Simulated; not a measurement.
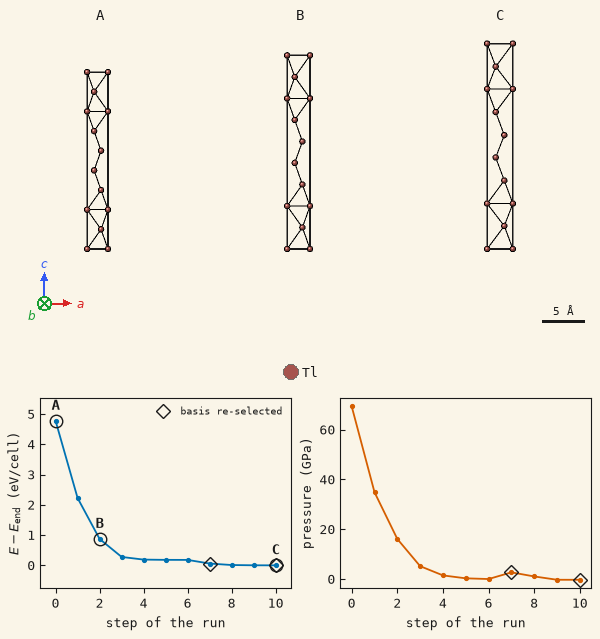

Frames of a relaxation of a crystal of Tl (a generated structure, set up in R-3m) (coarse preliminary run), marked on the history of the run. A ball-and-stick model of the conventional cell (3 times the calculation's cell), seen along the b axis. Lengths and directions refer to the drawn axes.

Case: Ag → Tl on all its sites, cell and atoms relaxed.

Theory: DFT PBE, scalar-relativistic, plane waves, PAW. Set-up: plane-wave cutoff 420 eV; k-point mesh 6 × 6 × 6; occupations gaussian; smearing width 0.1 eV; no spin polarisation; cell and atoms relaxed; force threshold 0.05 eV/Å; at most 60 steps.

### Describe the path.

The largest moves relative to the cell, 0.032 Å, are those of Tl atoms. The volume changes by +76.7 %, with a = b 2.936 → 3.622 Å (+23.4 %), c 21.550 → 25.021 Å (+16.1 %). Among the contacts that change: Tl–Tl 2.936 → 3.622 Å, Tl–Tl 2.932 → 3.503 Å, Tl–Tl 2.936 → 3.430 Å. Bond angles that change, for instance: Tl–Tl–Tl 60.0° → 63.7°, Tl–Tl–Tl 109.4° → 105.8°, Tl–Tl–Tl 60.1° → 62.3°. The space group stays R-3m (No. 166). The energy falls by 4.776 eV per cell of the calculation in 8 accepted moves (10 points after the start). The largest force component goes from 0.081 to 0.0076 eV/Å. Pressure: 69.35 GPa at the start and −0.28 GPa at the end. At 2 points the geometry stayed and the basis and grid were re-selected for the new cell (energy shift of 0.121 eV per cell of the calculation at most each time). The run took 29 s on 1 thread of Arm Neoverse V1 (shared host), peak memory 0.36 GiB. Energy changes below include the shifts from bases selected anew. From step 0 to 2: volume +31.8 %, energy −3.903 eV per cell of the calculation. From step 2 to 10: Tl atoms move most (0.03 Å), volume +34.1 %, energy −0.872 eV per cell of the calculation.

```json
{"step": "0", "E − E(0), meV/atom": "0.00", "largest force component, eV/Å": "0.0814", "pressure, GPa": "69.35", "volume, Å³/atom": "17.870", "note": ""}
{"step": "1", "E − E(0), meV/atom": "-850.03", "largest force component, eV/Å": "0.0650", "pressure, GPa": "34.88", "volume, Å³/atom": "20.593", "note": ""}
{"step": "2", "E − E(0), meV/atom": "-1301.10", "largest force component, eV/Å": "0.0324", "pressure, GPa": "16.11", "volume, Å³/atom": "23.556", "note": ""}
{"step": "3", "E − E(0), meV/atom": "-1499.26", "largest force component, eV/Å": "0.0250", "pressure, GPa": "5.19", "volume, Å³/atom": "26.686", "note": ""}
{"step": "4", "E − E(0), meV/atom": "-1528.60", "largest force component, eV/Å": "0.0167", "pressure, GPa": "1.49", "volume, Å³/atom": "28.106", "note": ""}
{"step": "5", "E − E(0), meV/atom": "-1531.40", "largest force component, eV/Å": "0.0088", "pressure, GPa": "0.31", "volume, Å³/atom": "28.599", "note": ""}
{"step": "6", "E − E(0), meV/atom": "-1531.84", "largest force component, eV/Å": "0.0083", "pressure, GPa": "0.03", "volume, Å³/atom": "28.738", "note": ""}
{"step": "7", "E − E(0), meV/atom": "-1572.08", "largest force component, eV/Å": "0.0100", "pressure, GPa": "2.71", "volume, Å³/atom": "28.738", "note": "same geometry, new basis"}
{"step": "8", "E − E(0), meV/atom": "-1588.27", "largest force component, eV/Å": "0.0013", "pressure, GPa": "1.07", "volume, Å³/atom": "30.065", "note": ""}
{"step": "9", "E − E(0), meV/atom": "-1591.24", "largest force component, eV/Å": "0.0076", "pressure, GPa": "-0.27", "volume, Å³/atom": "31.585", "note": ""}
{"step": "10", "E − E(0), meV/atom": "-1591.89", "largest force component, eV/Å": "0.0076", "pressure, GPa": "-0.28", "volume, Å³/atom": "31.585", "note": "same geometry, new basis"}
```
